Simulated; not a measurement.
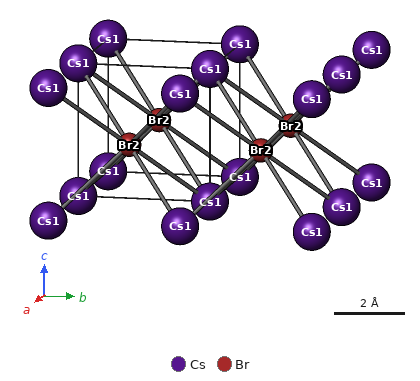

**Figure 1.** The structure as given in the input (ball-and-stick view of the cell of the calculation, repeated 2 × 2 × 1, seen slightly off an axis; atoms are numbered from 1 in the order of the input). Near neighbours in the crystal (not all of them lie inside the picture): Cs has 8 Br at 3.39 Å; Br has 8 Cs at 3.39 Å.

# Single-point calculation, with input and output: CsBr

The run: single-point calculation of CsBr (2 atoms in the cell). Method and program: DFT, r2SCAN, PAW with the program's default frozen-core files, scalar-relativistic; levels at fixed fractional wave vectors of a strained or displaced cell, no spin polarisation.

The structure derives from an entry of the Crystallography Open Database. It belongs to a series of runs on one base structure; here: under 10 GPa. Figures and captions count atoms from 1; the log counts them from 0 in places.

**Input**
```yaml
crystal:
  lattice:
    - [3.91186483974, 0.0, 0.0]
    - [0.0, 3.91186483974, 0.0]
    - [0.0, 0.0, 3.91186483974]
  atoms:
    - { symbol: Cs, position: [0.0, 0.0, 0.0] }
    - { symbol: Br, position: [0.5, 0.5, 0.5] }
kpoints:
  mp_grid: { grid: [6, 6, 6] }
scf:
  occupations: { method: fixed }
  convergence: { dr2_threshold: 1.0e-10 }
hamiltonian:
  xc: r2scan
  pseudopotentials: { kind: paw }
output:
  forces: true
  stress: true
  eigenstates:
    kpoints:
      - [0.0, 0.0, 0.0]
      - [0.0, 0.5, 0.5]
      - [0.5, 0.0, 0.5]
      - [0.5, 0.5, 0.0]
      - [-0.5, -0.5, -0.5]
      - [0.0, -0.5, 0.0]
      - [0.0, 0.0, -0.5]
      - [-0.5, 0.0, 0.0]
  eigenvalues: true
```

Run on 1 thread of Intel Xeon (Granite Rapids), 64 GiB of memory available, shared host.

Launch command:
```bash
dft run input.yaml --threads 1 --pin off --max-ram 3072MiB --backend cpu --events-out ev --progress --plain --runs-dir out
```

**The program's output**
```
Engine: dft, x86_64-unknown-linux-gnu
Pseudopotentials: kind: paw
Pseudopotential: Cs, paw, valence charge 9, recommended cutoff 500 eV (meta_gga), Cs.paw
Pseudopotential: Br, paw, valence charge 7, recommended cutoff 500 eV (meta_gga), Br.paw
Functional definition: r2SCAN
  parameter k0 = 0.174
  parameter k1 = 0.065
  parameter a1 = 4.9479
  exchange = r2scan_x(k0 = k0, k1 = k1, a1 = a1)
  correlation = r2scan_c
Crystal: 2 atoms, lattice volume = 59.862 Å³
Basis set: ecut = 500 eV, 1503 PW (Γ), exchange–correlation on 120×120×120 points (64 copies of the dense FFT grid, shifted against one another)
Bands: 12, of which v1, the nominal top of the filled ones, is band 8 counted from 1 (7 counted from 0)
Symmetry: 48 space group operations
Space group: Pm-3m (ITA 221), of the structure as read, at distance tolerance 3.9e-5 Å
k-points: 20 of 216
Non-local potential: Cs, projectors of the file, l = 0: 3, l = 1: 2, l = 2: 2, l = 3: 2
Non-local potential: Br, projectors of the file, l = 0: 2, l = 1: 2, l = 2: 2
PAW form: soft (Blöchl's): semilocal exchange-correlation on the pseudo side does not see the compensation charge
PAW frozen core: Cs, regenerated for the run's functional (the file was generated under x = pbe(κ = 0.804, μ = 0.2195149727645171), c = pbe(β = 0.06672455060314922))
PAW frozen core: Br, regenerated for the run's functional (the file was generated under x = pbe(κ = 0.804, μ = 0.2195149727645171), c = pbe(β = 0.06672455060314922))
PAW one-centre angular grid: Cs, 302 points (default); XC on 160 Gauss nodes
PAW one-centre angular grid: Br, 302 points (default); XC on 160 Gauss nodes
Initial density: superposition of atomic densities (neutral atoms: chi_scale 0, normalization atom), corrected by the library's trained network
Initial wavefunctions: pseudopotential atomic-orbital guess
Functional: x = r2scan, c = r2scan; τ floored in thin density (d = 2e-4 eV/Å³)
SCF iter   1: F=—  HF=-8482.328090 eV  |F-HF|=—  |Δ(HF+E_count)|=         —  Δρ=3.07e-3  dr2=8.45e-3  dr2_τ=5.17e-3  ethr=1.77e-3  ⟨swp⟩=5.3  Hψ=1371  notcnv=0  defer=37
preconditioner: auto → none  [insulator: Δε(μ)=4.890 eV  Ē_g=13.190 eV  n_scr=6 (ndim 8)  ℏωp=18.0 eV  f_vac=0.000  ε∞_Penn≈2.9]
SCF iter   2: F=—  HF=-8482.353338 eV  |F-HF|=—  |Δ(HF+E_count)|=   2.52e-2  Δρ=1.21e-3  dr2=4.98e-4  dr2_τ=1.08e-4  ethr=5.28e-5  ⟨swp⟩=2.8  Hψ=613  notcnv=0  defer=38
SCF iter   3: F=—  HF=-8482.353407 eV  |F-HF|=—  |Δ(HF+E_count)|=   6.97e-5  Δρ=4.40e-4  dr2=6.14e-5  dr2_τ=9.49e-6  ethr=3.11e-6  ⟨swp⟩=2.0  Hψ=432  notcnv=0  defer=38
SCF iter   4: F=—  HF=-8482.353441 eV  |F-HF|=—  |Δ(HF+E_count)|=   3.38e-5  Δρ=8.63e-5  dr2=2.51e-6  dr2_τ=2.52e-7  ethr=3.84e-7  ⟨swp⟩=2.1  Hψ=371  notcnv=0  defer=36
SCF iter   5: F=—  HF=-8482.353440 eV  |F-HF|=—  |Δ(HF+E_count)|=   1.66e-6  Δρ=4.84e-6  dr2=7.24e-9  dr2_τ=1.65e-9  ethr=1.57e-8  ⟨swp⟩=2.4  Hψ=395  notcnv=0  defer=3
SCF iter   6: F=—  HF=-8482.353439 eV  |F-HF|=—  |Δ(HF+E_count)|=   2.06e-8  Δρ=5.80e-7  dr2=2.33e-10  dr2_τ=6.71e-11  ethr=4.52e-11  ⟨swp⟩=2.0  Hψ=401  notcnv=0
SCF iter   7: F=-8482.353439 eV  HF=-8482.353439 eV  |F-HF|=3.64e-12  |Δ(HF+E_count)|=  2.80e-10  Δρ=1.33e-7  dr2=8.23e-12  dr2_τ=8.96e-13  ethr=1.00e-12  ⟨swp⟩=7.2  Hψ=1449  notcnv=0
SCF 1 converged in 7 iterations: F = -8482.353439 eV  dr2 = 8.23e-12
  greatest PAW one-centre occupation: 0.914 electrons in one spin orbital (limit 2), on the Cs atom at site 0 (counted from 0), in its partial waves of l = 0
NSCF: frozen V_eff on 8 k-points
SCF converged after 7 iterations
Free energy (F): -8482.353439 eV
Harris-Foulkes:  -8482.353439 eV  (|F-HF|=3.64e-12)
Internal energy: -8482.353439 eV  (E = F + TS)
E sigma→0 (E₀):  -8482.353439 eV
Fermi energy:    5.625305 eV
--- Per-component energies (eV) ---
  E_band       = -22.069503
  E_kinetic    = 283.157518
  E_local      = -309.491405  (includes V_loc(G=0)·N_el)
  E_nonlocal   = 99.893677
  E_hartree    = 89.898406
  E_xc         = -417.356681
  E_vxc        = -257.077836  (∫ρ·V_xc dr)
  E_paw        = -7363.505036  (= ΣΔE_a)
  E_vpaw       = -30.353630  (= ΣTr[D̂ρ^β])
  E_aug_tail   = -0.000000  (compensation charges beyond the density's cutoff)
  E_vtau       = 12.005324  (kinetic-family band-sum trace: ∫τ·v_τ [+ j·A + Jᵃ·Aᵃ] dr)
  E_ewald      = -864.841603
  E_core_change = -0.108314  (= ΣΔE_core)
  E_smearing   = -0.000000  (= −TS)
  E_closure    = 0.000000  (closes the sum)
  Σ components = -8482.353439   (vs F -8482.353439, Δ=0.00e0)
--- Forces (eV/Å), atoms counted from 1 ---
  atom   1  Cs    -0.00000000    -0.00000000     0.00000000
  atom   2  Br     0.00000000    -0.00000000     0.00000000
  max |Σ_I F_I| component: 9.70e-30 eV/Å
--- Stress (GPa, compression-positive) ---
        9.993393       0.000000       0.000000
       -0.000000       9.993393       0.000000
        0.000000      -0.000000       9.993393
  P = ⅓ Tr σ = 9.9934 GPa (99.934 kbar)
--- Band table (eV; the first three rows and the last of 20) ---
  k-point 0: bands = ["-14.6292", "-7.7069", "-0.6778", "-0.6778", "-0.6778", "5.6253", "5.6253", "5.6253", "10.4321", "10.4321", "12.3641", "16.1417"]
  k-point 1: bands = ["-14.5829", "-7.7557", "-0.8372", "-0.6060", "-0.6060", "4.9955", "5.4831", "5.4831", "10.6639", "11.3560", "13.2234", "15.9422"]
  k-point 2: bands = ["-14.4869", "-7.8660", "-1.0782", "-0.4526", "-0.4526", "3.9840", "5.1857", "5.1857", "11.3050", "13.5197", "14.8585", "15.0493"]
  k-point 19: bands = ["-14.1693", "-7.4057", "-1.4181", "-1.4181", "-1.4181", "3.4682", "3.4682", "3.4682", "16.0417", "16.0417", "16.0417", "17.0099"]
```

**Key numbers**

```tsv
quantity	value
outcome	converged
space group (tolerance 0.01 Å)	Pm-3m (221)
electrons treated	16
free energy	−8482.3534 eV
Fermi energy	5.625 eV
gap on the k-point mesh	4.81 eV
pressure	9.99 GPa
largest force (length of the vector)	under 0.001 eV/Å
wall time	2 s
peak memory	0.44 GiB
```

**Notes**

The cell is under a pressure of 10.0 GPa at this level, so it is not at its equilibrium volume.
